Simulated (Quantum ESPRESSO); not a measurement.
## Run report: Ru, density-of-states run (part 1 of 2)

Ru (2 atoms in the cell), computed with Kohn-Sham DFT of a periodic cell, PBEint, spin-orbit coupling, PseudoDojo 0.4 FR PBE stringent, no spin polarisation (Quantum ESPRESSO 7.5).

The structure derives from an entry of the Crystallography Open Database.

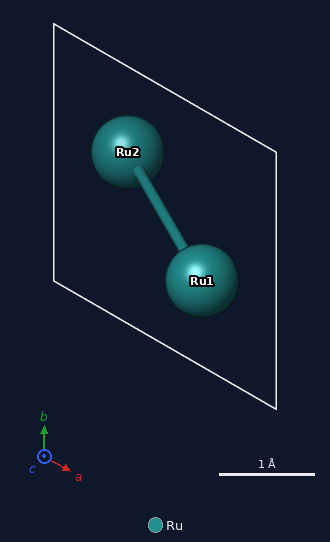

**Figure 1.** The input geometry (ball-and-stick view of the cell of the calculation, along the c axis; atoms are numbered from 1 in the order of the input).

**Input file**
```
&CONTROL
  calculation = 'scf'
  prefix = 'pwscf'
  outdir = './tmp'
  pseudo_dir = './pseudo'
  tprnfor = .true.
  tstress = .true.
  disk_io = 'low'
/
&SYSTEM
  space_group = 194
  A = 2.7058
  C = 4.2819
  nat = 1
  ntyp = 1
  ecutwfc = 84
  nbnd = 48
  input_dft = 'XC-000I-000I-060L-062L-000I-000I'
  occupations = 'smearing'
  smearing = 'mv'
  degauss = 0.00734986
  noncolin = .true.
  lspinorb = .true.
/
&ELECTRONS
  conv_thr = 4d-10
  electron_maxstep = 120
  mixing_beta = 0.5
/
ATOMIC_SPECIES
Ru   101.0700 Ru.upf
ATOMIC_POSITIONS crystal_sg
Ru     0.6666666667    0.3333333333    0.7500000000
K_POINTS automatic
9 9 5 0 0 0
```

**File nscf.in**
```
&CONTROL
  calculation = 'nscf'
  prefix = 'pwscf'
  outdir = './tmp'
  pseudo_dir = './pseudo'
  disk_io = 'low'
/
&SYSTEM
  space_group = 194
  A = 2.7058
  C = 4.2819
  nat = 1
  ntyp = 1
  ecutwfc = 84
  nbnd = 48
  input_dft = 'XC-000I-000I-060L-062L-000I-000I'
  occupations = 'tetrahedra_opt'
  noncolin = .true.
  lspinorb = .true.
/
&ELECTRONS
  conv_thr = 1d-08
  electron_maxstep = 120
  mixing_beta = 0.5
/
ATOMIC_SPECIES
Ru   101.0700 Ru.upf
ATOMIC_POSITIONS crystal_sg
Ru     0.6666666667    0.3333333333    0.7500000000
K_POINTS automatic
14 14 8 0 0 0
```

**File dos.in**
```
&DOS
  prefix = 'pwscf'
  outdir = './tmp'
  fildos = 'dos.dat'
  Emin = 9
  Emax = 34
  DeltaE = 0.05
/
```

Launched with:
```bash
OMP_NUM_THREADS=1 pw.x -in pw.in > pw.out
OMP_NUM_THREADS=1 pw.x -in nscf.in > nscf.out
OMP_NUM_THREADS=1 dos.x -in dos.in > dos.out
```

**What the program printed**
```
This program is part of the open-source Quantum ESPRESSO suite
     for quantum simulation of materials; please cite
         "P. Giannozzi et al., J. Phys.:Condens. Matter 21 395502 (2009);
         "P. Giannozzi et al., J. Phys.:Condens. Matter 29 465901 (2017);
         "P. Giannozzi et al., J. Chem. Phys. 152 154105 (2020);
          URL
     in publications or presentations arising from this work. More details at

     IMPORTANT: XC functional enforced from input :
     Exchange-correlation= XC-000I-000I-060L-062L-000I-000I
                           (   0   0  60  62   0   0   0)
     Any further DFT definition will be discarded
     Please, verify this is what you really want

     G-vector sticks info
     --------------------
     sticks:   dense  smooth     PW     G-vecs:    dense   smooth      PW
     Sum         595     595    187                18953    18953    3091

     Using Slab Decomposition

     bravais-lattice index     =            4
     lattice parameter (alat)  =       5.1132  a.u.
     unit-cell volume          =     183.2125 (a.u.)^3
     number of atoms/cell      =            2
     number of atomic types    =            1
     number of electrons       =        32.00
     number of Kohn-Sham states=           48
     kinetic-energy cutoff     =      84.0000  Ry
     charge density cutoff     =     336.0000  Ry
     scf convergence threshold =      4.0E-10
     mixing beta               =       0.5000
     number of iterations used =            8  plain     mixing
     Exchange-correlation= XC-000I-000I-060L-062L-000I-000I
                           (   0   0  60  62   0   0   0)
     Non magnetic calculation with spin-orbit

     celldm(1)=   5.113221  celldm(2)=   0.000000  celldm(3)=   1.582489
     celldm(4)=   0.000000  celldm(5)=   0.000000  celldm(6)=   0.000000

     crystal axes: (cart. coord. in units of alat)
               a(1) = (   1.000000   0.000000   0.000000 )
               a(2) = (  -0.500000   0.866025   0.000000 )
               a(3) = (   0.000000   0.000000   1.582489 )

     reciprocal axes: (cart. coord. in units 2 pi/alat)
               b(1) = (  1.000000  0.577350 -0.000000 )
               b(2) = (  0.000000  1.154701  0.000000 )
               b(3) = (  0.000000 -0.000000  0.631916 )

     PseudoPot. # 1 for Ru read from file:
     Ru.upf
     Pseudo is Norm-conserving + core correction, Zval = 16.0
     Generated using ONCVPSP code by D. R. Hamann
     Using radial grid of 1584 points, 10 beta functions with:
                l(1) =   0
                l(2) =   0
                l(3) =   1
                l(4) =   1
                l(5) =   1
                l(6) =   1
                l(7) =   2
                l(8) =   2
                l(9) =   2
               l(10) =   2

     atomic species   valence    mass     pseudopotential
     Ru               16.00   101.07000     Ru( 1.00)

     24 Sym. Ops., with inversion, found (12 have fractional translation)

   Cartesian axes

     site n.     atom                  positions (alat units)
         1        Ru     tau(   1) = (   0.5000000   0.2886751   1.1868671  )
         2        Ru     tau(   2) = (   0.0000000   0.5773503   0.3956224  )

     number of k points=    36  Marzari-Vanderbilt smearing, width (Ry)=  0.0073
                       cart. coord. in units 2pi/alat
        k(    1) = (   0.0000000   0.0000000   0.0000000), wk =   0.0024691
        k(    2) = (   0.0000000   0.0000000   0.1263831), wk =   0.0049383
        k(    3) = (   0.0000000   0.0000000   0.2527663), wk =   0.0049383
        k(    4) = (   0.0000000   0.1283001   0.0000000), wk =   0.0148148
        k(    5) = (   0.0000000   0.1283001   0.1263831), wk =   0.0296296
        k(    6) = (   0.0000000   0.1283001   0.2527663), wk =   0.0296296
        k(    7) = (   0.0000000   0.2566001   0.0000000), wk =   0.0148148
        k(    8) = (   0.0000000   0.2566001   0.1263831), wk =   0.0296296
        k(    9) = (   0.0000000   0.2566001   0.2527663), wk =   0.0296296
        k(   10) = (   0.0000000   0.3849002   0.0000000), wk =   0.0148148
        k(   11) = (   0.0000000   0.3849002   0.1263831), wk =   0.0296296
        k(   12) = (   0.0000000   0.3849002   0.2527663), wk =   0.0296296
        k(   13) = (   0.0000000   0.5132002   0.0000000), wk =   0.0148148
        k(   14) = (   0.0000000   0.5132002   0.1263831), wk =   0.0296296
        k(   15) = (   0.0000000   0.5132002   0.2527663), wk =   0.0296296
        k(   16) = (   0.1111111   0.1924501   0.0000000), wk =   0.0148148
        k(   17) = (   0.1111111   0.1924501   0.1263831), wk =   0.0296296
        k(   18) = (   0.1111111   0.1924501   0.2527663), wk =   0.0296296
        k(   19) = (   0.1111111   0.3207501   0.0000000), wk =   0.0296296
        k(   20) = (   0.1111111   0.3207501   0.1263831), wk =   0.0592593
        k(   21) = (   0.1111111   0.3207501   0.2527663), wk =   0.0592593
        k(   22) = (   0.1111111   0.4490502   0.0000000), wk =   0.0296296
        k(   23) = (   0.1111111   0.4490502   0.1263831), wk =   0.0592593
        k(   24) = (   0.1111111   0.4490502   0.2527663), wk =   0.0592593
        k(   25) = (   0.1111111   0.5773503   0.0000000), wk =   0.0148148
        k(   26) = (   0.1111111   0.5773503   0.1263831), wk =   0.0296296
        k(   27) = (   0.1111111   0.5773503   0.2527663), wk =   0.0296296
        k(   28) = (   0.2222222   0.3849002   0.0000000), wk =   0.0148148
        k(   29) = (   0.2222222   0.3849002   0.1263831), wk =   0.0296296
        k(   30) = (   0.2222222   0.3849002   0.2527663), wk =   0.0296296
        k(   31) = (   0.2222222   0.5132002   0.0000000), wk =   0.0296296
        k(   32) = (   0.2222222   0.5132002   0.1263831), wk =   0.0592593
        k(   33) = (   0.2222222   0.5132002   0.2527663), wk =   0.0592593
        k(   34) = (   0.3333333   0.5773503   0.0000000), wk =   0.0049383
        k(   35) = (   0.3333333   0.5773503   0.1263831), wk =   0.0098765
        k(   36) = (   0.3333333   0.5773503   0.2527663), wk =   0.0098765

     Dense  grid:    18953 G-vectors     FFT dimensions: (  30,  30,  48)

     WARNING: libxc functional with ID   60 depends
      on external parameters: check the user_guide of
      QE if you need to modify them or to check their
      default values.

     WARNING: libxc functional with ID   62 depends
      on external parameters: check the user_guide of
      QE if you need to modify them or to check their
      default values.

     Initial potential from superposition of free atoms

     starting charge      31.9984, renormalised to      32.0000
     Starting wfcs are   40 randomized atomic wfcs +    8 random wfcs

     Self-consistent Calculation

     iteration #  1     ecut=    84.00 Ry     beta= 0.50
     Davidson diagonalization with overlap
     ethr =  1.00E-02,  avg # of iterations =  4.4

     Threshold (ethr) on eigenvalues was too large:
     Diagonalizing with lowered threshold

     Davidson diagonalization with overlap
     ethr =  9.78E-04,  avg # of iterations =  1.0

     total energy              =    -403.66502687 Ry
     estimated scf accuracy    <       0.31945807 Ry

     iteration #  2     ecut=    84.00 Ry     beta= 0.50
     Davidson diagonalization with overlap
     ethr =  9.98E-04,  avg # of iterations =  2.0

     total energy              =    -403.73529338 Ry
     estimated scf accuracy    <       0.00751828 Ry

     iteration #  3     ecut=    84.00 Ry     beta= 0.50
     Davidson diagonalization with overlap
     ethr =  2.35E-05,  avg # of iterations =  4.1

     total energy              =    -403.73592231 Ry
     estimated scf accuracy    <       0.00116087 Ry

     iteration #  4     ecut=    84.00 Ry     beta= 0.50
     Davidson diagonalization with overlap
     ethr =  3.63E-06,  avg # of iterations =  2.9

     total energy              =    -403.73599984 Ry
     estimated scf accuracy    <       0.00003307 Ry

     iteration #  5     ecut=    84.00 Ry     beta= 0.50
     Davidson diagonalization with overlap
     ethr =  1.03E-07,  avg # of iterations =  2.4

     total energy              =    -403.73600681 Ry
     estimated scf accuracy    <       0.00000081 Ry

     iteration #  6     ecut=    84.00 Ry     beta= 0.50
     Davidson diagonalization with overlap
     ethr =  2.54E-09,  avg # of iterations =  1.8

     total energy              =    -403.73600684 Ry
     estimated scf accuracy    <       0.00000005 Ry

     iteration #  7     ecut=    84.00 Ry     beta= 0.50
     Davidson diagonalization with overlap
     ethr =  1.59E-10,  avg # of iterations =  2.0

     total energy              =    -403.73600685 Ry
     estimated scf accuracy    <          1.2E-09 Ry

     iteration #  8     ecut=    84.00 Ry     beta= 0.50
     Davidson diagonalization with overlap
     ethr =  3.86E-12,  avg # of iterations =  2.0

     End of self-consistent calculation

          k = 0.0000 0.0000 0.0000 (  2369 PWs)   bands (ev):

   -49.4359 -49.4359 -49.2298 -49.2298 -21.7004 -21.7004 -21.2158 -21.2158
   -18.5444 -18.5444 -17.9386 -17.9386 -17.7558 -17.7558 -17.7104 -17.7104
    15.5617  15.5617  17.3773  17.3773  20.8786  20.8786  21.1379  21.1379
    21.1750  21.1750  21.5368  21.5368  21.8336  21.8336  22.2039  22.2039
    22.3458  22.3458  24.7497  24.7497  24.8387  24.8387  24.9278  24.9278
    33.9291  33.9291  38.6136  38.6136  41.2203  41.2203  41.8307  41.8307

          k = 0.0000 0.0000 0.1264 (  2382 PWs)   bands (ev):

   -49.4165 -49.4165 -49.2498 -49.2498 -21.6498 -21.6498 -21.2579 -21.2579
   -18.4739 -18.4739 -17.9213 -17.9213 -17.7995 -17.7995 -17.7735 -17.7735
    15.9985  15.9985  17.5134  17.5134  20.7162  20.7162  20.8784  20.8784
    21.0227  21.0227  21.3228  21.3228  21.5757  21.5757  22.7543  22.7543
    22.8420  22.8420  23.5482  23.5482  24.7696  24.7696  24.9085  24.9085
    35.6756  35.6756  38.0183  38.0183  40.7515  40.7515  42.5900  42.5900

          k = 0.0000 0.0000 0.2528 (  2400 PWs)   bands (ev):

   -49.3655 -49.3655 -49.3018 -49.3018 -21.5218 -21.5218 -21.3722 -21.3722
   -18.2804 -18.2804 -18.0230 -18.0230 -17.8759 -17.8759 -17.8194 -17.8194
    17.0487  17.0487  17.6737  17.6737  20.6570  20.6570  20.6752  20.6752
    20.8711  20.8711  20.9081  20.9081  21.1054  21.1054  21.5057  21.5057
    23.7212  23.7212  23.7920  23.7920  24.4945  24.4945  24.5862  24.5862
    37.8877  37.8877  38.3670  38.3670  40.0668  40.0668  42.9005  42.9006

          k = 0.0000 0.1283 0.0000 (  2385 PWs)   bands (ev):

   -49.4181 -49.4181 -49.2229 -49.2229 -21.7063 -21.7063 -21.2569 -21.2569
   -18.5445 -18.5445 -17.9935 -17.9935 -17.8274 -17.8274 -17.7364 -17.7364
    16.0088  16.0088  17.7093  17.7093  20.4052  20.4052  21.3575  21.3575
    21.4416  21.4416  21.5978  21.5978  21.8516  21.8516  21.9904  21.9904
    22.1101  22.1101  22.9293  22.9293  24.9986  24.9986  27.4617  27.4617
    33.8568  33.8568  39.3083  39.3083  41.7021  41.7022  42.3434  42.3434

          k = 0.0000 0.1283 0.1264 (  2388 PWs)   bands (ev):

   -49.3997 -49.3997 -49.2418 -49.2418 -21.6603 -21.6603 -21.2968 -21.2968
   -18.4785 -18.4785 -17.9749 -17.9749 -17.8808 -17.8808 -17.7822 -17.7822
    16.4184  16.4184  17.8709  17.8709  20.4285  20.4285  20.9436  20.9436
    21.0043  21.0043  21.1500  21.1500  21.7627  21.7627  22.3748  22.3748
    22.6618  22.6618  22.9544  22.9544  24.9374  24.9374  26.4232  26.4232
    35.6741  35.6741  38.7498  38.7498  41.2246  41.2246  42.5567  42.5568

          k = 0.0000 0.1283 0.2528 (  2402 PWs)   bands (ev):

   -49.3513 -49.3513 -49.2910 -49.2910 -21.5430 -21.5430 -21.4042 -21.4042
   -18.2996 -18.2996 -18.0684 -18.0684 -17.9197 -17.9197 -17.8525 -17.8525
    17.4309  17.4309  18.0906  18.0906  20.2200  20.2200  20.2560  20.2560
    20.7607  20.7607  21.0615  21.0615  21.2884  21.2884  21.6035  21.6035
    23.6655  23.6655  23.9195  23.9195  24.5279  24.5279  25.0893  25.0893
    38.5071  38.5071  38.5456  38.5456  40.4880  40.4881  42.8826  42.8827

          k = 0.0000 0.2566 0.0000 (  2381 PWs)   bands (ev):

   -49.3713 -49.3713 -49.2071 -49.2071 -21.7230 -21.7230 -21.3669 -21.3669
   -18.5409 -18.5409 -18.1188 -18.1188 -18.0183 -18.0183 -17.7948 -17.7948
    17.1124  17.1124  18.2343  18.2343  19.9477  19.9477  20.1627  20.1627
    21.1542  21.1542  21.4659  21.4659  22.1906  22.1906  22.4115  22.4115
    22.6919  22.6919  23.0035  23.0035  25.2794  25.2794  30.2964  30.2964
    33.6427  33.6427  38.6389  38.6389  41.0172  41.0172  41.5851  41.5851

          k = 0.0000 0.2566 0.1264 (  2390 PWs)   bands (ev):

   -49.3558 -49.3558 -49.2229 -49.2229 -21.6888 -21.6888 -21.4006 -21.4006
   -18.4916 -18.4916 -18.1018 -18.1018 -18.0578 -18.0578 -17.8259 -17.8259
    17.3538  17.3538  18.4548  18.4548  19.8314  19.8314  20.1476  20.1476
    20.7679  20.7679  21.4423  21.4423  22.0083  22.0083  22.5978  22.5978
    22.9311  22.9311  23.2158  23.2158  25.1107  25.1107  28.4589  28.4589
    35.7273  35.7273  38.8365  38.8365  40.8007  40.8007  41.6142  41.6142

          k = 0.0000 0.2566 0.2528 (  2390 PWs)   bands (ev):

   -49.3150 -49.3150 -49.2642 -49.2642 -21.5995 -21.5995 -21.4893 -21.4893
   -18.3634 -18.3634 -18.2061 -18.2061 -18.0065 -18.0065 -17.9080 -17.9080
    17.9940  17.9940  18.7520  18.7520  19.3566  19.3566  19.9942  19.9942
    20.7245  20.7245  21.4490  21.4490  21.6660  21.6660  22.1257  22.1257
    23.6792  23.6792  24.3565  24.3565  24.5475  24.5475  26.1438  26.1438
    38.4261  38.4261  39.3896  39.3896  40.4371  40.4372  41.2845  41.2845

          k = 0.0000 0.3849 0.0000 (  2395 PWs)   bands (ev):

   -49.3128 -49.3128 -49.1938 -49.1938 -21.7408 -21.7408 -21.5061 -21.5061
   -18.5296 -18.5296 -18.2396 -18.2396 -18.2286 -18.2286 -17.8708 -17.8708
    17.7796  17.7796  18.1700  18.1700  18.8659  18.8659  20.5852  20.5852
    20.9014  20.9014  21.5470  21.5470  21.7963  21.7963  23.8189  23.8189
    24.1844  24.1844  24.3672  24.3672  25.4834  25.4834  33.0288  33.0288
    33.3598  33.3598  35.1641  35.1641  38.7903  38.7903  39.2039  39.2039

          k = 0.0000 0.3849 0.1264 (  2384 PWs)   bands (ev):

   -49.3015 -49.3015 -49.2052 -49.2052 -21.7214 -21.7214 -21.5312 -21.5312
   -18.5131 -18.5131 -18.2911 -18.2911 -18.1699 -18.1699 -17.8877 -17.8877
    17.6530  17.6530  18.1923  18.1923  19.3852  19.3852  19.8885  19.8885
    21.1417  21.1417  21.4088  21.4088  22.6649  22.6649  23.8326  23.8326
    23.9879  23.9879  24.2238  24.2238  25.2559  25.2559  29.9771  29.9771
    35.4045  35.4045  36.3744  36.3744  39.2428  39.2428  39.6591  39.6591

          k = 0.0000 0.3849 0.2528 (  2386 PWs)   bands (ev):

   -49.2719 -49.2719 -49.2351 -49.2351 -21.6674 -21.6674 -21.5945 -21.5945
   -18.4608 -18.4608 -18.3779 -18.3779 -18.0605 -18.0605 -17.9516 -17.9516
    17.7211  17.7211  18.2339  18.2339  19.1547  19.1547  19.7138  19.7138
    21.8444  21.8444  21.9933  21.9933  22.7731  22.7731  22.9842  22.9842
    24.3060  24.3060  24.7649  24.7649  24.9957  24.9957  27.1148  27.1148
    36.5219  36.5219  37.8425  37.8425  39.2831  39.2831  41.2185  41.2185

          k = 0.0000 0.5132 0.0000 (  2367 PWs)   bands (ev):

   -49.2676 -49.2676 -49.1919 -49.1919 -21.7410 -21.7410 -21.6159 -21.6159
   -18.5022 -18.5022 -18.4088 -18.4088 -18.2701 -18.2701 -17.9312 -17.9312
    17.4828  17.4828  18.1760  18.1760  18.2123  18.2123  20.6285  20.6285
    21.5694  21.5694  21.6050  21.6050  22.0391  22.0391  24.9079  24.9079
    25.2777  25.2777  25.5888  25.5888  26.7845  26.7845  30.7688  30.7688
    34.4629  34.4629  35.1858  35.1858  36.9338  36.9338  38.1049  38.1049

          k = 0.0000 0.5132 0.1264 (  2372 PWs)   bands (ev):

   -49.2604 -49.2604 -49.1992 -49.1992 -21.7342 -21.7342 -21.6323 -21.6323
   -18.5169 -18.5169 -18.4470 -18.4470 -18.1968 -18.1968 -17.9378 -17.9378
    17.4299  17.4299  17.6972  17.6972  19.2261  19.2261  19.8056  19.8056
    20.9631  20.9631  22.0397  22.0397  23.6363  23.6363  24.6484  24.6484
    25.0338  25.0338  25.4244  25.4244  26.2650  26.2650  29.7864  29.7864
    34.0514  34.0514  35.5370  35.5370  37.9166  37.9166  38.4209  38.4209

          k = 0.0000 0.5132 0.2528 (  2379 PWs)   bands (ev):

   -49.2415 -49.2415 -49.2181 -49.2181 -21.7106 -21.7106 -21.6713 -21.6713
   -18.5253 -18.5253 -18.4982 -18.4982 -18.0740 -18.0740 -17.9789 -17.9789
    17.3712  17.3712  17.8218  17.8218  18.9292  18.9292  19.3816  19.3816
    21.9120  21.9120  22.9724  22.9724  23.2897  23.2897  24.7540  24.7540
    25.1246  25.1246  25.2868  25.2868  25.7631  25.7631  27.8041  27.8041
    34.3169  34.3169  35.0072  35.0072  39.6239  39.6239  40.2168  40.2169

          k = 0.1111 0.1925 0.0000 (  2397 PWs)   bands (ev):

   -49.3858 -49.3858 -49.2116 -49.2116 -21.7177 -21.7177 -21.3323 -21.3323
   -18.5415 -18.5415 -18.0856 -18.0856 -17.9553 -17.9553 -17.7812 -17.7812
    16.8134  16.8134  18.2249  18.2249  19.8351  19.8351  20.6779  20.6779
    21.2224  21.2224  21.3904  21.3904  22.0782  22.0782  22.2071  22.2071
    22.5353  22.5353  22.8788  22.8788  25.1520  25.1520  29.5564  29.5564
    33.7210  33.7210  39.6752  39.6752  40.9905  40.9905  42.0756  42.0763
```

Run time: the Quantum ESPRESSO run behind this (2 atoms in its input) took 6.2 min on one thread of Arm Neoverse V1. The host was shared with other jobs.
